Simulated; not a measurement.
ZrSi: several calculations on one system

## 1. Relaxation

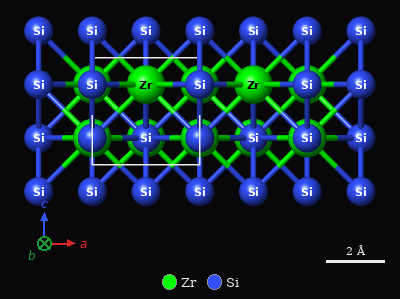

This is the input geometry for a relaxation of solid ZrSi (set up in Cmcm). The picture is a ball-and-stick view of the conventional cell (2 times the calculation's cell), repeated 2 × 1 × 1 with one cell outlined, seen along the b axis. Lengths and directions refer to the drawn axes.

Level of theory: DFT PBE, scalar-relativistic, plane waves, PAW.

The input:
```yaml
crystal:
  lattice:
    - [1.882, -4.9585, 0.0]
    - [1.882, 4.9585, 0.0]
    - [0.0, 0.0, 3.748]
  atoms:
    - { symbol: Zr, position: [0.3544, 0.6456, 0.75] }
    - { symbol: Zr, position: [0.6456, 0.3544, 0.25] }
    - { symbol: Si, position: [0.0776, 0.9224, 0.75] }
    - { symbol: Si, position: [0.9224, 0.0776, 0.25] }
basis:
  ecutwfc: 420
kpoints:
  mp_grid: { grid: [12, 12, 12] }
hamiltonian:
  xc: pbe
scf:
  occupations: { method: gaussian, width: 0.1 }
output:
  forces: true
  stress: true
  eigenvalues: true
  write_density: true
  write_potential: true
  elf: true
  volumetric_format: npy
relax:
  adjacent_minimum: "off"
  f_tol: 0.005
  max_steps: 80
  cell: { stress_tol: 0.05 }
```

Launched with:
```bash
dft run input.yaml --threads 1 --pin off --max-ram 2560MiB --backend cpu --events-out ev --progress --plain --runs-dir out
```

What does the optimiser find from here?

The energy falls by 6.5 meV per cell of the calculation in 4 accepted moves (6 points after the start). Largest force component: 0.12 eV/Å at the start, 0.0043 eV/Å at the end. The pressure goes from 1.81 to 0.00 GPa. The line search rejected the trial step at point 1 of the run, counted from 0. The SCF was repeated once at an unchanged geometry on a basis and grid sized afresh for the cell, which shifted the energy by 0.2 meV per cell of the calculation at most. The largest moves relative to the cell, 0.010 Å, are those of Si3 and Si4. Si4 goes along +b. Largest moves by element: Si 0.010 Å, Zr 0.005 Å. Cell: a 3.764 → 3.772 Å (+0.2 %), b 9.917 → 9.961 Å (+0.4 %), c 3.748 → 3.770 Å (+0.6 %). Volume +1.2 %. Among the contacts that change: Si3–Si4 2.425 → 2.451 Å, Zr1–Zr2 3.368 → 3.387 Å, Zr1–Si3 2.905 → 2.919 Å, Zr1–Zr2 (another image) 3.443 → 3.452 Å. The space group stays Cmcm (No. 63). The run took 90 s on 1 thread of Intel(R) Xeon(R) 6975P-C (Granite Rapids) (shared host), peak memory 0.71 GiB.

## 2. Relaxation

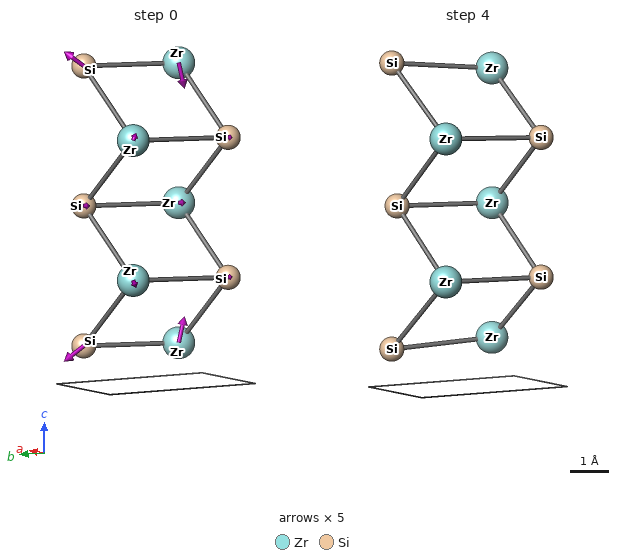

The structure of a slab of composition ZrSi (cut from the Cmcm phase) before (left) and after (right) a relaxation, at one scale. The purple arrows give the displacements, magnified 5 times.

The picture is a ball-and-stick view of the cell of the calculation, outlined in the plane, without the vacuum, seen from a free direction.

Case: (0 0 1) slab, atoms relaxed. The slab is the (0 0 1) face of ZrSi.

The calculation used an electronic-structure code, DFT PBE, scalar-relativistic, plane waves, PAW.

Input
```yaml
crystal:
  lattice:
    - [3.7715368547, 0.0, 0.0]
    - [-1.8857684274, 4.9807332348, 0.0]
    - [0.0, 0.0, 22.5401891963]
  atoms:
    - { symbol: Zr, position: [0.6451334604, 0.2902669209, 0.3327389994] }
    - { symbol: Si, position: [0.921406215, 0.8428124299, 0.3327389994] }
    - { symbol: Zr, position: [0.3548665396, 0.7097330791, 0.4163694997] }
    - { symbol: Si, position: [0.078593785, 0.1571875701, 0.4163694997] }
    - { symbol: Zr, position: [0.6451334604, 0.2902669209, 0.5] }
    - { symbol: Si, position: [0.921406215, 0.8428124299, 0.5] }
    - { symbol: Zr, position: [0.3548665396, 0.7097330791, 0.5836305003] }
    - { symbol: Si, position: [0.078593785, 0.1571875701, 0.5836305003] }
    - { symbol: Zr, position: [0.6451334604, 0.2902669209, 0.6672610006] }
    - { symbol: Si, position: [0.921406215, 0.8428124299, 0.6672610006] }
basis:
  ecutwfc: 420
kpoints:
  mp_grid: { grid: [10, 7, 1] }
hamiltonian:
  xc: pbe
scf:
  occupations: { method: gaussian, width: 0.1 }
output:
  forces: true
  eigenvalues: true
  write_density: true
  write_potential: true
  elf: true
  volumetric_format: npy
relax:
  adjacent_minimum: "off"
  f_tol: 0.02
  max_steps: 60
efield:
  axis: 3
  dipole_correction: true
  ramp_width: 0.04
```

Command:
```bash
dft run input.yaml --threads 1 --pin off --max-ram 2560MiB --backend cpu --events-out ev --progress --plain --runs-dir out
```

**Describe what moved and what it gained.**

The largest moves relative to the layer's centre, 0.15 Å, are those of Zr1 and Zr9. Zr9 goes at 13° to the normal (−c side). By element the largest moves are Zr 0.15 Å, Si 0.14 Å. The cell stays as it was. Near-neighbour distances that change, for instance: Zr1–Si2 2.752 → 2.911 Å, Zr1–Zr3 3.452 → 3.340 Å, Zr1–Si2 (another image) 2.919 → 2.815 Å, Si8–Zr9 2.748 → 2.652 Å. Among the angles between lasting bonds that change: Si8–Si10–Zr9 129.7° → 121.4°, Zr7–Si10–Zr9 76.0° → 70.4°, Si2–Zr1–Si4 105.0° → 110.3°. After 4 geometry steps the energy has fallen by 0.338 eV per cell of the calculation. Largest force component: 1.1 eV/Å at the start, 0.018 eV/Å at the end.

## 3. A change

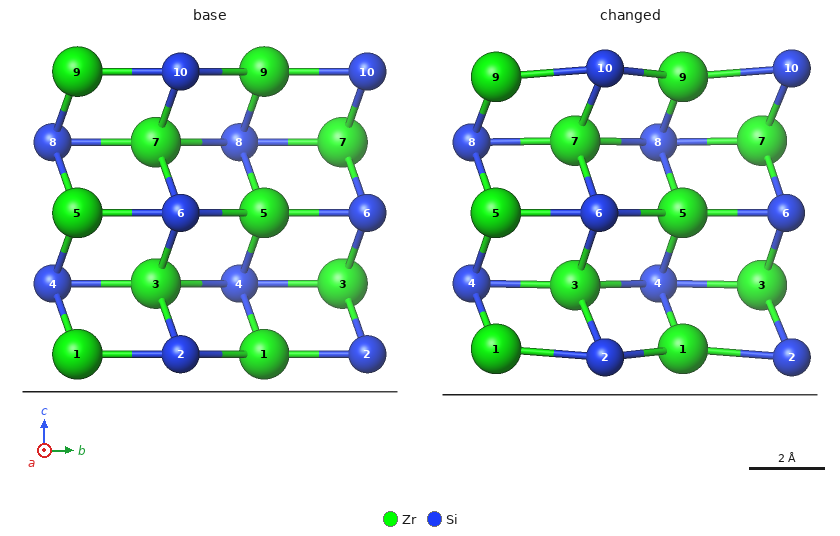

Left: a (0 0 1) slab of ZrSi as cut from the relaxed bulk. Right: the same structure after one change, at the same scale. The picture is a ball-and-stick view of the 1 × 2 repeat of the cell, outlined in the plane, without the vacuum, seen along the a axis.

Method: DFT PBE, scalar-relativistic, plane waves, PAW. (plane-wave cutoff 420 eV; occupations gaussian; smearing width 0.1 eV; no spin polarisation) The k-mesh is chosen for each cell (10×7×9, 10×7×1).

The atoms of the slab are relaxed at the bulk's in-plane cell.

### How do the computed properties respond?

The surface energy (mean of the two faces) falls from 1.91 to 1.77 J/m². The top spacing, between the ZrSi and ZrSi planes, goes from 1.89 to 1.84 Å (−2.6 %), the bottom one (ZrSi to ZrSi) from 1.89 to 1.84 Å (−2.6 %). The top plane rumples by 0.23 Å. The cell stays as it was. The largest moves relative to the layer's centre, 0.15 Å, are those of Zr1 and Zr9. Zr9 goes at 13° to the normal (−c side). By element the largest moves are Zr 0.15 Å, Si 0.14 Å. Some distances before and after: Si–Zr 2.749 → 2.652 to 2.911 Å, Si–Zr 2.919 → 2.815 to 2.916 Å, Si–Si 2.451 → 2.430 to 2.455 Å.
